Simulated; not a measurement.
## Geometry relaxation of Sn₁₂O₂₅ (part 1 of 3)

Sn₁₂O₂₅ (defect cell, 37 atoms in the cell), computed with DFT PBE, scalar-relativistic, plane waves, PAW, spin-polarised.

The structure derives from a Materials Project entry. Figures and captions count atoms from 1; the log counts them from 0 in places.

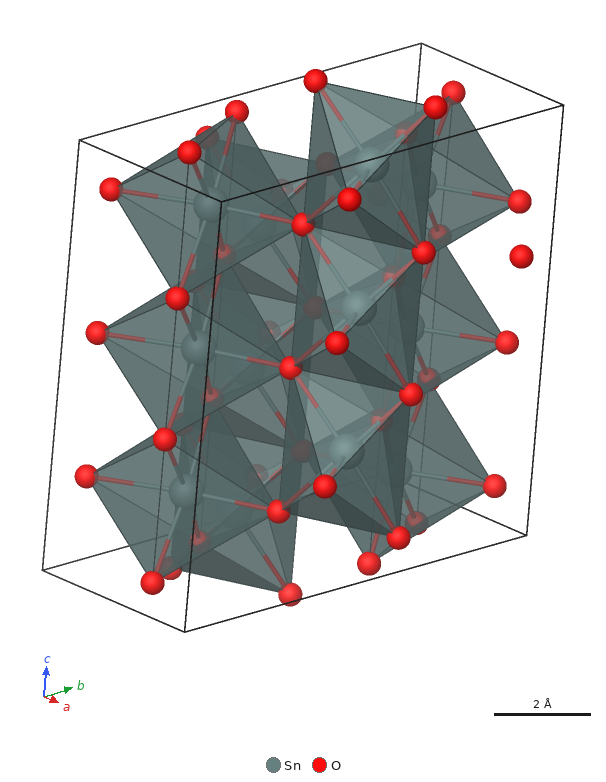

Fig. 1: The structure as given in the input (polyhedral view of the cell of the calculation, seen slightly off an axis; polyhedra are completed across the faces of the cell).

## Summary

| quantity | value |
| --- | --- |
| outcome | converged |
| electrons treated | 318 |
| free energy | −86467.1512 eV |
| Fermi energy | 6.845 eV |
| net moment of the cell | 2.00 μB |
| integrated absolute moment | 2.05 μB |
| final volume | 559.98 Å³ |
| largest force (length of the vector) at the end | 0.037 eV/Å |
| hardware | 4 threads of Arm Neoverse V2, 24 GiB of memory available, shared host |
| wall time | 2.2 min (CPU time 8.5 min) |
| peak memory | 2.4 GiB |

## Remarks

The k-point mesh may be coarse for a cell of this size, so the results may not be converged.

## Input
```yaml
crystal:
  lattice:
    - [-5.37331, 5.37331, 1.616233]
    - [-5.37331, -5.37331, 1.616233]
    - [0.0, 0.0, 9.697398]
  atoms:
    - { symbol: Sn, position: [0.182143, 0.479991, 0.056311] }
    - { symbol: Sn, position: [0.182144, 0.479991, 0.389644] }
    - { symbol: Sn, position: [0.182145, 0.479991, 0.722977] }
    - { symbol: Sn, position: [0.47999, 0.817856, 0.117026] }
    - { symbol: Sn, position: [0.479991, 0.817856, 0.450359] }
    - { symbol: Sn, position: [0.479992, 0.817856, 0.783692] }
    - { symbol: Sn, position: [0.520008, 0.182144, 0.216308] }
    - { symbol: Sn, position: [0.520009, 0.182144, 0.549641] }
    - { symbol: Sn, position: [0.52001, 0.182144, 0.882974] }
    - { symbol: Sn, position: [0.817858, 0.520009, 0.277022] }
    - { symbol: Sn, position: [0.817856, 0.520009, 0.610356] }
    - { symbol: Sn, position: [0.817857, 0.520009, 0.943689] }
    - { symbol: O, position: [0.704006, 0.381916, 0.152346] }
    - { symbol: O, position: [0.704004, 0.381916, 0.48568] }
    - { symbol: O, position: [0.704005, 0.381916, 0.819013] }
    - { symbol: O, position: [0.381914, 0.295995, 0.053682] }
    - { symbol: O, position: [0.381915, 0.295995, 0.387015] }
    - { symbol: O, position: [0.381916, 0.295995, 0.720348] }
    - { symbol: O, position: [0.618084, 0.704005, 0.279652] }
    - { symbol: O, position: [0.618085, 0.704005, 0.612985] }
    - { symbol: O, position: [0.618086, 0.704005, 0.946318] }
    - { symbol: O, position: [0.295995, 0.618084, 0.180987] }
    - { symbol: O, position: [0.295996, 0.618084, 0.51432] }
    - { symbol: O, position: [0.295994, 0.618084, 0.847654] }
    - { symbol: O, position: [0.050675, 0.36053, 0.264799] }
    - { symbol: O, position: [0.050673, 0.36053, 0.598133] }
    - { symbol: O, position: [0.050674, 0.36053, 0.931466] }
    - { symbol: O, position: [0.360532, 0.949327, 0.28169] }
    - { symbol: O, position: [0.3558717577, 0.9472304915, 0.6147250996], spin: 0.5 }
    - { symbol: O, position: [0.360531, 0.949327, 0.948357] }
    - { symbol: O, position: [0.949326, 0.63947, 0.068534] }
    - { symbol: O, position: [0.949327, 0.63947, 0.401867] }
    - { symbol: O, position: [0.9478486538, 0.6418573553, 0.7306182745], spin: 0.5 }
    - { symbol: O, position: [0.639469, 0.050673, 0.051643] }
    - { symbol: O, position: [0.63947, 0.050673, 0.384976] }
    - { symbol: O, position: [0.6419977128, 0.0511672892, 0.7127325424], spin: 0.5 }
    - { symbol: O, position: [1.001968268, 0.9120777238, 0.6679864641], spin: 0.5 }
magnetization:
  spin_polarized: true
basis:
  ecutwfc: 420
  fft_grid_basis: typed
kpoints:
  mp_grid: { grid: [2, 2, 1] }
hamiltonian:
  xc: pbe
  pseudopotentials: { kind: paw }
scf:
  occupations: { method: gaussian, width: 0.05 }
output:
  forces: true
  stress: false
  eigenvalues: false
  bader: false
  write_density: false
  volumetric_format: npy
  populations: true
relax:
  adjacent_minimum: "off"
  max_steps: 30
  f_tol: 0.05
```

Command:
```bash
dft run input.yaml --threads 4 --pin off --max-ram 10240MiB --backend cpu --events-out ev --progress --plain --runs-dir out
```

## What the program printed
```
settings of this run that can trade accuracy for cost: output.eigenvalues: false. Do not mix this run's numbers with those of runs without the same settings; the input reference describes each key
Engine: dft, aarch64-unknown-linux-gnu
Pseudopotentials: kind: paw
Pseudopotential: Sn, paw, valence charge 14, recommended cutoff 420 eV (normal), Sn.paw
Pseudopotential: O, paw, valence charge 6, recommended cutoff 420 eV (normal), O.paw
Functional definition: PBE
  parameter kappa = 0.804
  parameter beta = 0.06672455060314922
  exchange = pbe_x(kappa = kappa, mu = beta*pi^2/3)
  correlation = pbe_c(beta = beta)
Crystal: 37 atoms, lattice volume = 559.975 Å³
Basis set: ecut = 420 eV, 10947 PW (Γ), exchange–correlation on 108×108×144 points (8 copies of the dense FFT grid, shifted against one another)
Bands: 197, of which v1, the nominal top of the filled ones, is band 159 counted from 1 (158 counted from 0)
Symmetry: 1 space group operations
Space group: P1 (ITA 1), of the structure as read, at distance tolerance 8.2e-5 Å
Magnetic group: BNS 1.1 (UNI 1), of the structure as read, at distance tolerance 8.2e-5 Å
k-points: 4
Non-local potential: Sn, projectors of the file, l = 0: 2, l = 1: 2, l = 2: 2, l = 3: 2
Non-local potential: O, projectors of the file, l = 0: 2, l = 1: 2, l = 2: 1
PAW form: soft (Blöchl's): semilocal exchange-correlation on the pseudo side does not see the compensation charge
PAW one-centre angular grid: Sn, 590 points (default); XC on 64 Gauss nodes
PAW one-centre angular grid: O, 110 points (default); XC on 64 Gauss nodes
Starting moments: Σ|m| = 2 μB on 4 of 37 sites
Initial wavefunctions: pseudopotential atomic-orbital guess
Functional: x = pbe(κ = 0.804, μ = 0.2195149727645171), c = pbe(β = 0.06672455060314922)
SCF iter   1: F=—  HF=-86478.403787 eV  |F-HF|=—  |Δ(HF+E_count)|=         —  Δρ=7.10e-2 (↑7.10e-2 ↓6.21e-2)  dr2=1.70e2  dr2_m=6.50e-1  M=0.000 μB ∫|m|=0.499 μB  β_m=0.30  ethr=3.10e-3  ⟨swp⟩=5.0  Hψ=5857  notcnv=0  defer=86
preconditioner: auto → Resta (q_TF=auto, 2.483 Å⁻¹)  ε∞=3.1  [insulator: Δε(μ)=0.490 eV  Ē_g=19.349 eV  σ=0.050 eV  W_gap=1.00  n_scr=144 (ndim 8)  ℏωp=28.0 eV  f_vac=0.156  D(μ)=0.00/eV (n_scr^D=0)  ε∞_Penn≈3.1]
spin=Collinear: Resta preconditioning applied to the charge; magnetization (m = ρ↑ − ρ↓) channel mixes plain (no charge-response kernel on spin).
SCF iter   2: F=—  HF=-86480.875424 eV  |F-HF|=—  |Δ(HF+E_count)|=    2.47e0  Δρ=5.97e-2 (↑5.11e-2 ↓5.97e-2)  dr2=7.98e1  dr2_m=3.44e-1  M=0.035 μB ∫|m|=0.421 μB  β_m=0.30  ethr=3.10e-3  ⟨swp⟩=3.0  Hψ=4427  notcnv=0  defer=245
SCF iter   3: F=—  HF=-86468.962583 eV  |F-HF|=—  |Δ(HF+E_count)|=    1.19e1  Δρ=3.28e-2 (↑3.17e-2 ↓3.28e-2)  dr2=2.06e1  dr2_m=1.81e-1  M=0.000 μB ∫|m|=0.342 μB  β_m=0.30  ethr=3.10e-3  ⟨swp⟩=2.5  Hψ=2619  notcnv=0  defer=246
SCF iter   4: F=—  HF=-86467.144972 eV  |F-HF|=—  |Δ(HF+E_count)|=    1.82e0  Δρ=3.58e-2 (↑1.86e-2 ↓3.58e-2)  dr2=9.70e0  dr2_m=1.47e0  M=1.509 μB ∫|m|=1.594 μB  β_m=0.30  ethr=3.10e-3  ⟨swp⟩=3.0  Hψ=2694  notcnv=0  defer=250
SCF iter   5: F=—  HF=-86467.461576 eV  |F-HF|=—  |Δ(HF+E_count)|=   3.17e-1  Δρ=4.63e-2 (↑1.63e-2 ↓4.63e-2)  dr2=1.36e1  dr2_m=3.48e0  M=2.500 μB ∫|m|=2.979 μB  β_m=0.30  ethr=3.05e-3  ⟨swp⟩=2.1  Hψ=2476  notcnv=0  defer=248
SCF iter   6: F=—  HF=-86466.815611 eV  |F-HF|=—  |Δ(HF+E_count)|=   6.46e-1  Δρ=2.61e-2 (↑1.28e-2 ↓2.61e-2)  dr2=3.64e0  dr2_m=1.40e0  M=2.500 μB ∫|m|=2.553 μB  β_m=0.30  ethr=3.05e-3  ⟨swp⟩=2.2  Hψ=2195  notcnv=0  defer=231
SCF iter   7: F=—  HF=-86466.682557 eV  |F-HF|=—  |Δ(HF+E_count)|=   1.33e-1  Δρ=1.38e-2 (↑9.08e-3 ↓1.38e-2)  dr2=5.53e-1  dr2_m=4.36e-1  M=2.000 μB ∫|m|=2.074 μB  β_m=0.30  ethr=1.15e-3  ⟨swp⟩=2.4  Hψ=2310  notcnv=0  defer=236
SCF iter   8: F=—  HF=-86467.030158 eV  |F-HF|=—  |Δ(HF+E_count)|=   3.48e-1  Δρ=1.92e-2 (↑6.30e-3 ↓1.92e-2)  dr2=2.59e0  dr2_m=6.02e-1  M=2.500 μB ∫|m|=2.546 μB  β_m=0.30  ethr=1.74e-4  ⟨swp⟩=3.0  Hψ=2529  notcnv=0  defer=255
SCF iter   9: F=—  HF=-86466.783356 eV  |F-HF|=—  |Δ(HF+E_count)|=   2.47e-1  Δρ=9.74e-3 (↑4.82e-3 ↓9.74e-3)  dr2=6.00e-1  dr2_m=2.20e-1  M=2.306 μB ∫|m|=2.417 μB  β_m=0.30  ethr=1.74e-4  ⟨swp⟩=3.0  Hψ=2459  notcnv=0  defer=248
SCF iter  10: F=—  HF=-86466.850623 eV  |F-HF|=—  |Δ(HF+E_count)|=   6.73e-2  Δρ=7.27e-3 (↑4.47e-3 ↓7.27e-3)  dr2=2.57e-1  dr2_m=1.36e-1  M=2.000 μB ∫|m|=2.074 μB  β_m=0.30  ethr=1.74e-4  ⟨swp⟩=2.0  Hψ=2360  notcnv=0  defer=248
Mixer restart at iter 10: flushing history
spin-set hold released at iteration 10 (site moments contracting): the magnetisation degrees of freedom join the quasi-Newton model from the next iteration; the mixer history was flushed
SCF iter  11: F=—  HF=-86466.850517 eV  |F-HF|=—  |Δ(HF+E_count)|=   1.06e-4  Δρ=3.85e-3 (↑2.84e-3 ↓3.85e-3)  dr2=9.83e-3  dr2_m=5.50e-2  M=2.058 μB ∫|m|=2.159 μB  β_m=0.34  ethr=8.08e-5  ⟨swp⟩=3.0  Hψ=2126  notcnv=0  defer=248
SCF iter  12: F=—  HF=-86466.877282 eV  |F-HF|=—  |Δ(HF+E_count)|=   2.68e-2  Δρ=4.13e-3 (↑2.10e-3 ↓4.13e-3)  dr2=5.49e-2  dr2_m=4.38e-2  M=2.001 μB ∫|m|=2.072 μB  β_m=0.22  ethr=3.09e-6  ⟨swp⟩=2.8  Hψ=2381  notcnv=0  defer=248
SCF iter  13: F=—  HF=-86466.909405 eV  |F-HF|=—  |Δ(HF+E_count)|=   3.21e-2  Δρ=7.46e-3 (↑7.91e-4 ↓7.46e-3)  dr2=4.81e-1  dr2_m=6.38e-2  M=2.224 μB ∫|m|=2.319 μB  β_m=0.19  ethr=3.09e-6  ⟨swp⟩=3.0  Hψ=2643  notcnv=0  defer=248  recentre
SCF iter  14: F=—  HF=-86466.902969 eV  |F-HF|=—  |Δ(HF+E_count)|=   6.44e-3  Δρ=2.03e-3 (↑5.15e-4 ↓2.03e-3)  dr2=2.72e-2  dr2_m=6.10e-3  M=2.001 μB ∫|m|=2.065 μB  β_m=0.34  ethr=3.09e-6  ⟨swp⟩=3.0  Hψ=2533  notcnv=0  defer=250
SCF iter  15: F=—  HF=-86466.902835 eV  |F-HF|=—  |Δ(HF+E_count)|=   1.34e-4  Δρ=1.32e-3 (↑1.59e-4 ↓1.32e-3)  dr2=1.42e-2  dr2_m=2.12e-3  M=2.002 μB ∫|m|=2.064 μB  β_m=0.45  ethr=3.09e-6  ⟨swp⟩=2.5  Hψ=1986  notcnv=0  defer=250
SCF iter  16: F=—  HF=-86466.902198 eV  |F-HF|=—  |Δ(HF+E_count)|=   6.37e-4  Δρ=1.05e-3 (↑9.24e-5 ↓1.05e-3)  dr2=9.01e-3  dr2_m=1.39e-3  M=2.004 μB ∫|m|=2.066 μB  β_m=0.45  ethr=3.09e-6  ⟨swp⟩=2.0  Hψ=1330  notcnv=0  defer=250
SCF iter  17: F=—  HF=-86466.901635 eV  |F-HF|=—  |Δ(HF+E_count)|=   5.63e-4  Δρ=6.02e-4 (↑4.76e-5 ↓6.02e-4)  dr2=2.96e-3  dr2_m=4.80e-4  M=2.009 μB ∫|m|=2.072 μB  β_m=0.45  ethr=2.83e-6  ⟨swp⟩=2.0  Hψ=1331  notcnv=0  defer=250
SCF iter  18: F=—  HF=-86466.901469 eV  |F-HF|=—  |Δ(HF+E_count)|=   1.66e-4  Δρ=2.60e-4 (↑2.51e-5 ↓2.60e-4)  dr2=5.59e-4  dr2_m=9.10e-5  M=2.014 μB ∫|m|=2.078 μB  β_m=0.46  ethr=9.32e-7  ⟨swp⟩=2.0  Hψ=1570  notcnv=0  defer=250
SCF iter  19: F=—  HF=-86466.901442 eV  |F-HF|=—  |Δ(HF+E_count)|=   2.73e-5  Δρ=9.50e-5 (↑8.27e-6 ↓9.50e-5)  dr2=6.47e-5  dr2_m=1.23e-5  M=2.019 μB ∫|m|=2.086 μB  β_m=0.73  ethr=1.76e-7  ⟨swp⟩=2.0  Hψ=1963  notcnv=0  defer=250
SCF iter  20: F=-86466.901430 eV  HF=-86466.901440 eV  |F-HF|=9.46e-6  |Δ(HF+E_count)|=   1.79e-6  Δρ=4.12e-5 (↑7.49e-6 ↓4.12e-5)  dr2=1.21e-5  dr2_m=2.20e-6  M=2.018 μB ∫|m|=2.085 μB  ethr=1.97e-8  ⟨swp⟩=3.0  Hψ=3069  notcnv=0
SCF 1 converged in 20 iterations: F = -86466.901430 eV  dr2 = 1.21e-5
  greatest PAW one-centre occupation: 0.996 electrons in one spin orbital (limit 2), on the Sn atom at site 10 (counted from 0), in its partial waves of l = 2
relax step   1: F+E_penalty+E_count = -86466.90143050 eV  Δ(F+E_penalty+E_count) = +0.000e0 eV  max|allowed force component| = 6.421e-1 eV/Å  Δτ_max = 0.0000 Å  (20 SCF iters, dr2 threshold 6.25e-5 eV, accepted)
Initial density: handed on by an earlier stage of this run
Starting moments: Σ|m| = 2 μB on 4 of 37 sites; this step starts from the density that it was given
Initial wavefunctions: those handed on with the density
iter 1 solved again at ethr=8.67e-5 eV; its pass at ethr=3.10e-3 eV (dr2=2.76e-1 eV) is discarded
SCF iter   1: F=—  HF=-86466.894443 eV  |F-HF|=—  |Δ(HF+E_count)|=         —  Δρ=1.05e-2 (↑5.33e-3 ↓1.05e-2)  dr2=2.78e-1  dr2_m=1.82e-1  M=2.038 μB ∫|m|=2.100 μB  β_m=0.30  ethr=8.67e-5  ⟨swp⟩=1.1  Hψ=4865  notcnv=0  defer=256
preconditioner: auto → Resta (q_TF=auto, 2.483 Å⁻¹)  ε∞=3.2  [insulator: Δε(μ)=0.107 eV  Ē_g=18.850 eV  σ=0.050 eV  W_gap=0.87  n_scr=144 (ndim 8)  ℏωp=28.0 eV  f_vac=0.198  D(μ)=4.58/eV (n_scr^D=20)  ε∞_Penn≈3.2]
spin=Collinear: Resta preconditioning applied to the charge; magnetization (m = ρ↑ − ρ↓) channel mixes plain (no charge-response kernel on spin).
SCF iter   2: F=—  HF=-86466.945949 eV  |F-HF|=—  |Δ(HF+E_count)|=   5.15e-2  Δρ=7.38e-3 (↑3.61e-3 ↓7.38e-3)  dr2=9.11e-2  dr2_m=1.00e-1  M=2.000 μB ∫|m|=2.065 μB  β_m=0.51  ethr=8.67e-5  ⟨swp⟩=2.0  Hψ=2009  notcnv=0  defer=256
SCF iter   3: F=—  HF=-86467.051811 eV  |F-HF|=—  |Δ(HF+E_count)|=   1.06e-1  Δρ=9.86e-3 (↑1.59e-3 ↓9.86e-3)  dr2=7.86e-1  dr2_m=1.18e-1  M=2.281 μB ∫|m|=2.326 μB  β_m=0.31  ethr=2.87e-5  ⟨swp⟩=3.0  Hψ=2447  notcnv=0  defer=256  recentre
SCF iter   4: F=—  HF=-86467.038925 eV  |F-HF|=—  |Δ(HF+E_count)|=   1.29e-2  Δρ=2.85e-3 (↑1.34e-3 ↓2.85e-3)  dr2=3.10e-2  dr2_m=1.54e-2  M=2.000 μB ∫|m|=2.061 μB  β_m=0.35  ethr=2.87e-5  ⟨swp⟩=3.0  Hψ=2236  notcnv=0  defer=256
SCF iter   5: F=—  HF=-86467.051621 eV  |F-HF|=—  |Δ(HF+E_count)|=   1.27e-2  Δρ=1.52e-3 (↑3.92e-4 ↓1.52e-3)  dr2=1.97e-2  dr2_m=2.90e-3  M=2.000 μB ∫|m|=2.059 μB  β_m=0.50  ethr=9.76e-6  ⟨swp⟩=2.0  Hψ=2238  notcnv=0  defer=256
SCF iter   6: F=—  HF=-86467.049527 eV  |F-HF|=—  |Δ(HF+E_count)|=   2.09e-3  Δρ=1.03e-3 (↑1.51e-4 ↓1.03e-3)  dr2=8.46e-3  dr2_m=1.48e-3  M=2.000 μB ∫|m|=2.059 μB  β_m=0.66  ethr=6.18e-6  ⟨swp⟩=2.0  Hψ=1972  notcnv=0  defer=256
SCF iter   7: F=—  HF=-86467.048569 eV  |F-HF|=—  |Δ(HF+E_count)|=   9.58e-4  Δρ=6.60e-4 (↑1.11e-4 ↓6.60e-4)  dr2=3.72e-3  dr2_m=5.65e-4  M=2.001 μB ∫|m|=2.060 μB  β_m=0.70  ethr=2.66e-6  ⟨swp⟩=2.0  Hψ=2080  notcnv=0  defer=256
SCF iter   8: F=—  HF=-86467.048148 eV  |F-HF|=—  |Δ(HF+E_count)|=   4.21e-4  Δρ=3.38e-4 (↑7.14e-5 ↓3.38e-4)  dr2=1.02e-3  dr2_m=1.39e-4  M=2.004 μB ∫|m|=2.062 μB  β_m=0.64  ethr=1.17e-6  ⟨swp⟩=2.0  Hψ=2083  notcnv=0  defer=256
SCF iter   9: F=—  HF=-86467.048037 eV  |F-HF|=—  |Δ(HF+E_count)|=   1.10e-4  Δρ=1.11e-4 (↑3.23e-5 ↓1.11e-4)  dr2=1.16e-4  dr2_m=1.55e-5  M=2.007 μB ∫|m|=2.064 μB  β_m=0.70  ethr=3.20e-7  ⟨swp⟩=2.0  Hψ=1961  notcnv=0  defer=256
SCF iter  10: F=—  HF=-86467.048041 eV  |F-HF|=—  |Δ(HF+E_count)|=   3.54e-6  Δρ=1.14e-4 (↑1.60e-5 ↓1.14e-4)  dr2=1.01e-4  dr2_m=1.70e-5  M=2.011 μB ∫|m|=2.068 μB  β_m=0.69  ethr=3.66e-8  ⟨swp⟩=2.5  Hψ=2227  notcnv=0  defer=256
SCF iter  11: F=-86467.048032 eV  HF=-86467.048032 eV  |F-HF|=1.69e-7  |Δ(HF+E_count)|=   8.92e-6  Δρ=1.35e-5 (↑8.75e-6 ↓1.35e-5)  dr2=1.26e-6  dr2_m=2.98e-7  M=2.009 μB ∫|m|=2.066 μB  ethr=8.10e-9  ⟨swp⟩=2.0  Hψ=4073  notcnv=0
SCF 2 converged in 11 iterations: F = -86467.048032 eV  dr2 = 1.26e-6
  greatest PAW one-centre occupation: 0.996 electrons in one spin orbital (limit 2), on the Sn atom at site 9 (counted from 0), in its partial waves of l = 2
relax step   2: F+E_penalty+E_count = -86467.04803184 eV  Δ(F+E_penalty+E_count) = -1.466e-1 eV  max|allowed force component| = 3.835e-1 eV/Å  Δτ_max = 0.0994 Å  (11 SCF iters, dr2 threshold 2.58e-5 eV, accepted)
```
